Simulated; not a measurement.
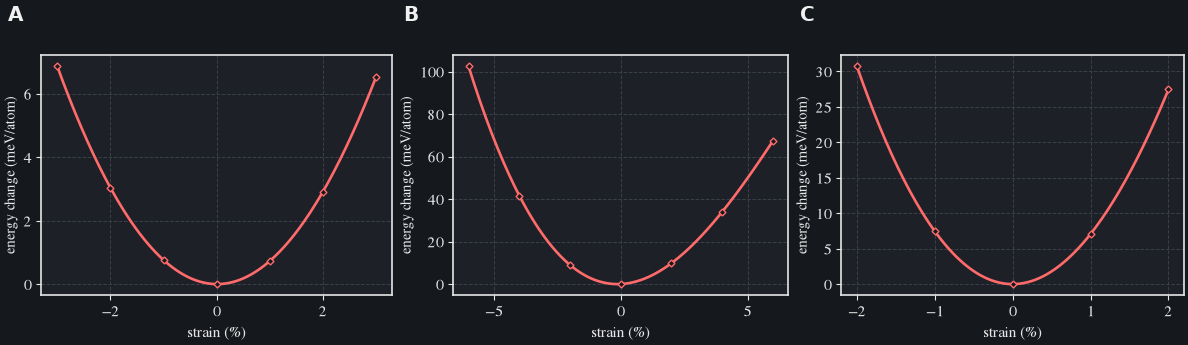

Each panel shows the energy change against strain for one of these solids: Cu, P6_3/mmc (No. 194), 11.5 Å³/atom, strain kind biaxial ab; TiO₂, I4_1/amd (No. 141), 11.4 Å³/atom, strain kind clamped c; Zr₃Si₂, P4/mbm (No. 127), 18.7 Å³/atom, strain kind isotropic.

Calculation: energy, stress and cell of a relaxed crystal along a series of strains, atoms and what the cell freedom names relaxed within the symmetry; stress is positive in compression; plane waves with PAW datasets, Γ-centred k mesh; energies extrapolated to zero smearing. Level: r2SCAN, no spin polarisation.

### Match the panels to the solids.

A is TiO₂ (energy change from 0.00 meV/atom to 6.87 meV/atom); B is Cu (energy change from 0 meV/atom to 102 meV/atom); C is Zr₃Si₂ (energy change from 0.00 meV/atom to 30.72 meV/atom).

For Cu, limits of the calculation: given cell holds a small stress on this mesh.

Cost: 19 timed runs behind this (inputs of 2 to 12 atoms) took 23 s to 4.3 min of wall time each (median 2.2 min), on 1 to 2 threads of Arm Neoverse N1 or Arm Neoverse V2. The hosts were shared with other jobs. The program was a development build.
